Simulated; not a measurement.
**Sc$_{2}$Al: density, localisation and related maps**

Input

```
crystal:
  lattice:
    - [5.2790708054, 0.0, 0.0]
    - [-2.6395354027, 4.5718094259, 0.0]
    - [0.0, 0.0, 6.6563896599]
  atoms:
    - { symbol: Sc, position: [0.0, 0.0, 0.0] }
    - { symbol: Sc, position: [0.0, 0.0, 0.5] }
    - { symbol: Sc, position: [0.3333333333, 0.6666666667, 0.75] }
    - { symbol: Sc, position: [0.6666666667, 0.3333333333, 0.25] }
    - { symbol: Al, position: [0.3333333333, 0.6666666667, 0.25] }
    - { symbol: Al, position: [0.6666666667, 0.3333333333, 0.75] }
basis:
  ecutwfc: 500
kpoints:
  mp_grid: { grid: [12, 12, 8] }
hamiltonian:
  xc: r2scan
scf:
  occupations: { method: gaussian, width: 0.15 }
output:
  forces: true
  stress: true
  eigenvalues: true
  write_density: true
  write_potential: true
  elf: true
  volumetric_format: npy
```

Run with:

```sh
dft run input.yaml --threads 2 --pin off --max-ram 5120MiB --backend cpu --events-out ev --progress --plain --runs-dir out
```

Below, planes, directions and counts refer to the conventional cell (a = 5.28 Å, b = 5.28 Å, c = 6.66 Å, α = 90.00°, β = 90.00°, γ = 120.00°).

Space group P6₃/mmc; a structure from a database of computed crystals, not necessarily the ambient phase; changed on purpose from its base cell (strain +0.080 along x and y, +0.080 along z, atoms carried along); computed pressure about −11 GPa in this cell.

All numbers below come from DFT r2SCAN, scalar-relativistic, plane waves, PAW.

The density is the valence pseudo-density of a PAW calculation; it isn't the true density close to the nuclei.

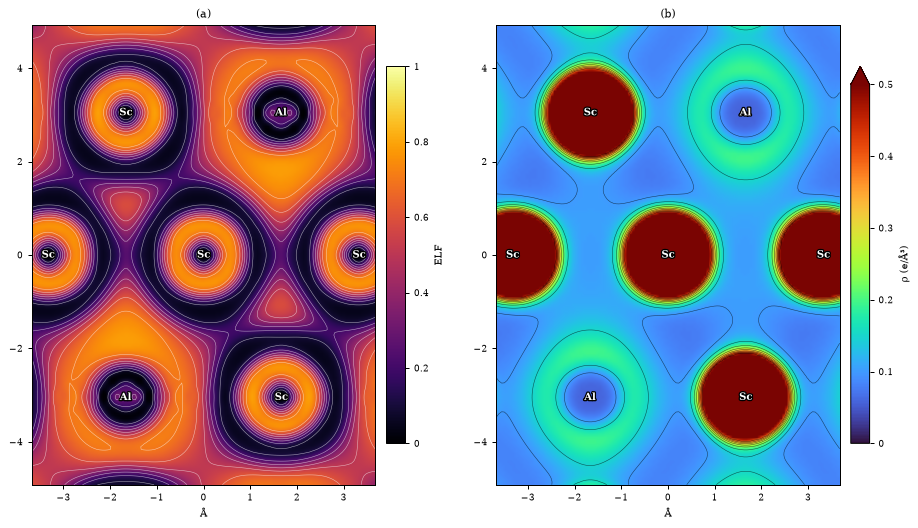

Figure 1. (a) electron localisation function; (b) valence pseudo-density on the (110) plane of the conventional cell.

### What does the map show?

- The plane passes through Sc and Al nuclei.
- Sc–Sc (3.33 Å): ρ at the midpoint is about 0.1 e/Å³; the ELF is about 0.25 at the midpoint; no localised pair shows between them.
- Sc–Al (3.33 Å): the density is about 0.11 e/Å³ at the midpoint; the ELF peaks at about 0.70 in the valence shell of Al, 1.1 Å from its nucleus, and is about 0.50 at the midpoint.
- Sc–Al (3.47 Å): the density is about 0.11 e/Å³ at the midpoint; the ELF peaks at about 0.75 in the valence shell of Al, 1.2 Å from its nucleus, and is about 0.60 at the midpoint.
- Sc–Sc (3.47 Å): ρ is about 0.08 e/Å³ halfway; the ELF is about 0.25 at the midpoint: no localised pair shows between them.
- Between the atoms the lowest density in this plane is 0.08 e/Å³.
- The features right at Sc lie inside the PAW spheres, where the map follows smoothed inner orbitals and isn't to be read closely.

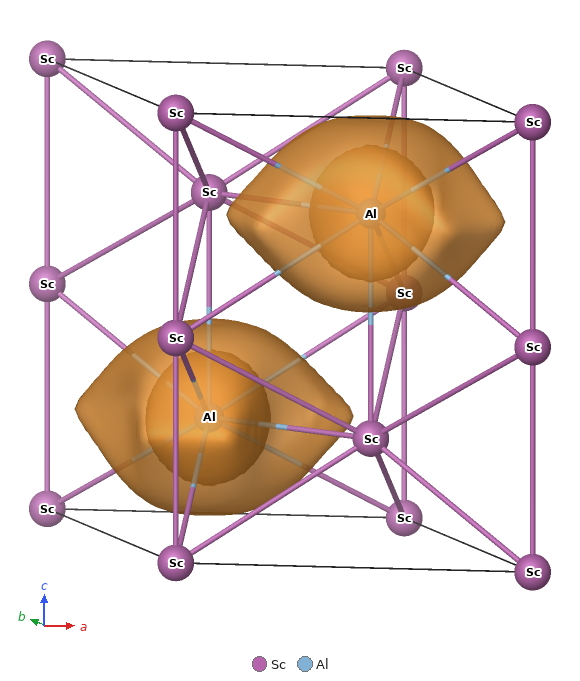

Figure 2. Isosurface of the ELF at 0.65 (orange), seen slightly off an axis. Only the valence region is drawn (cores and ρ < 0.01 e/Å³ removed). Sticks mark near contacts.

### What do the ELF domains correspond to?

The ELF exceeds this value in two regions wrapped around Al (the valence shell of each), counted in one cell of 6 atoms. Any copies at cell faces, edges or corners count once. Profiles from the grid: Sc–Al (3.05 Å): the ELF peaks at about 0.70 in the valence shell of Al, 1.1 Å from its nucleus, and is about 0.40 at the midpoint.

### Does the calculation make it a metal, or give it a gap?

It has no gap at the Fermi level in this calculation.

Time and hardware: the r2SCAN single point behind this (6 atoms in its input) took 84 s (wall time) on 2 threads of AMD EPYC (Zen 3), with a peak memory of 1 GiB. The host was shared, and the program was a development build.
